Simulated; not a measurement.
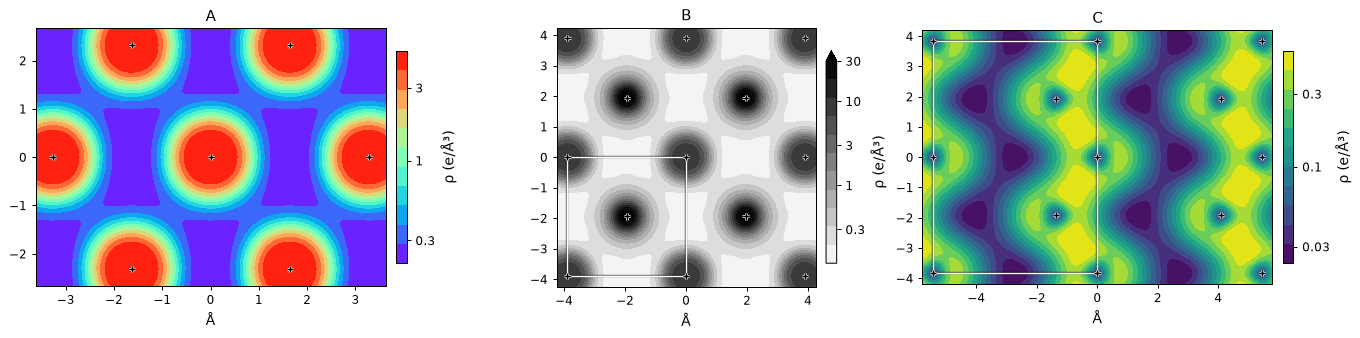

The valence electron density of 3 systems, each on a plane through atoms (crosses mark nuclei in the plane).

Computed with an electronic-structure code, DFT PBEsol, scalar-relativistic, plane waves, PAW.

System 1: TiZn3, the (100) plane of the conventional cell. Space group Pm-3m; changed on purpose from its base cell (volume × 1.03); computed pressure about −3 GPa in this cell; computed without spin polarisation.

System 2: Si, the (011) plane of the conventional cell. Space group Fd-3m.

```cif
data_structure
_symmetry_space_group_name_H-M 'P 1'
_symmetry_Int_Tables_number 1
_cell_length_a 5.4331
_cell_length_b 5.4331
_cell_length_c 5.4331
_cell_angle_alpha 90.000
_cell_angle_beta 90.000
_cell_angle_gamma 90.000
_cell_volume 160.38
loop_
_atom_site_label
_atom_site_type_symbol
_atom_site_fract_x
_atom_site_fract_y
_atom_site_fract_z
_atom_site_occupancy
Si1 Si 0.00000 0.00000 0.00000 1
Si2 Si 0.50000 0.50000 0.00000 1
Si3 Si 0.50000 0.00000 0.50000 1
Si4 Si 0.00000 0.50000 0.50000 1
Si5 Si 0.25000 0.25000 0.25000 1
Si6 Si 0.75000 0.75000 0.25000 1
Si7 Si 0.75000 0.25000 0.75000 1
Si8 Si 0.25000 0.75000 0.75000 1
```

System 3: Nb, the (110) plane of the conventional cell. Space group Im-3m; computed without spin polarisation.

```xyz
2
Lattice="3.2724 0.0000 0.0000 0.0000 3.2724 0.0000 0.0000 0.0000 3.2724" Properties=species:S:1:pos:R:3 pbc="T T T"
Nb    0.0000    0.0000    0.0000
Nb    1.6362    1.6362    1.6362
```

Q: Match each panel to its system.

A: Panel A is system 3, Nb: the plane holds Nb. Nb–Nb (2.83 Å): the density is about 0.3 e/Å³ at the midpoint. Panel B is system 1, TiZn3: the plane holds Ti and Zn. Ti–Zn (2.75 Å): ρ is about 0.21 e/Å³ halfway. Panel C is system 2, Si: the plane holds Si. Si–Si (2.35 Å): the density is about 0.56 e/Å³ at the midpoint.

Wall time of the runs: PBEsol single point (4 atoms), 8.6 s; PBEsol cell relaxation (2 runs), 5.8 to 19 s each. They ran on one thread of various AMD EPYC and Arm Neoverse processors. Launch command: `dft run input.yaml --threads 1 --pin off --max-ram 2560MiB --backend cpu --events-out ev --progress --plain --runs-dir out`. The times give a sense of scale, and aren't a controlled comparison. The hosts were shared, so the times are rough. The program was a development build.
